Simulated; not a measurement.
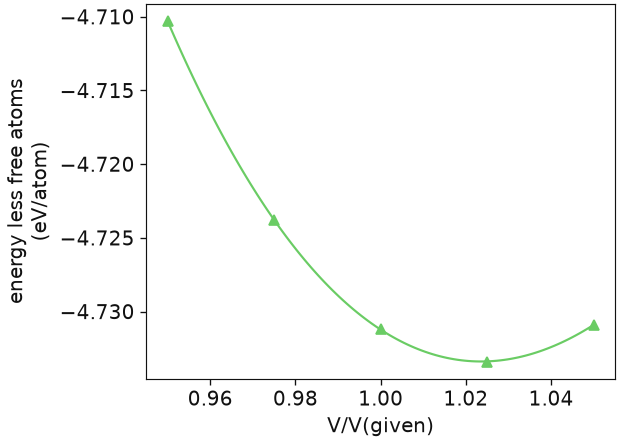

The plot gives the computed energy less free atoms against V/V(given).

Method: periodic Kohn-Sham DFT of a crystal at fixed atoms, scaled to the stated factor times the given cell; pressure positive in compression, energy less spherical unpolarised free atoms. Level: PBE.

Q: For which of these solids was it computed?
A. CdTe, F-43m (No. 216), 32.9 Å³/atom
B. In, Fm-3m (No. 225), 27.5 Å³/atom
C. Rb, Pm-3m (No. 221), 98.9 Å³/atom
D. CaSe, Fm-3m (No. 225), 25.8 Å³/atom

A: D, CaSe: energy less free atoms from −4.7334 eV/atom to −4.7103 eV/atom, V0 26.44 Å³/atom, B0 47.3 GPa. The others give: In, energy less free atoms from −2.5471 eV/atom to −2.5390 eV/atom, V0 27.5 Å³/atom, B0 34.1 GPa; Rb, energy less free atoms from −0.8282 eV/atom to −0.8270 eV/atom, V0 99.07 Å³/atom, B0 2.12 GPa; CdTe, energy less free atoms from −2.3958 eV/atom to −2.2875 eV/atom.

For CdTe, limits of the calculation: no spin-orbit coupling on heavy atoms; the volumes run don't bracket the minimum of the energy, so any equilibrium value is extrapolated.

Run times: 20 timed runs behind this took 4.8 to 28 s of wall time each (median 7.5 s), on one thread of various Arm Neoverse processors. Launch command: `dft run input.yaml --threads 1 --pin off --max-ram 2048MiB --backend cpu --events-out ev --progress --plain --runs-dir out`. The hosts were shared, and the program was a development build.
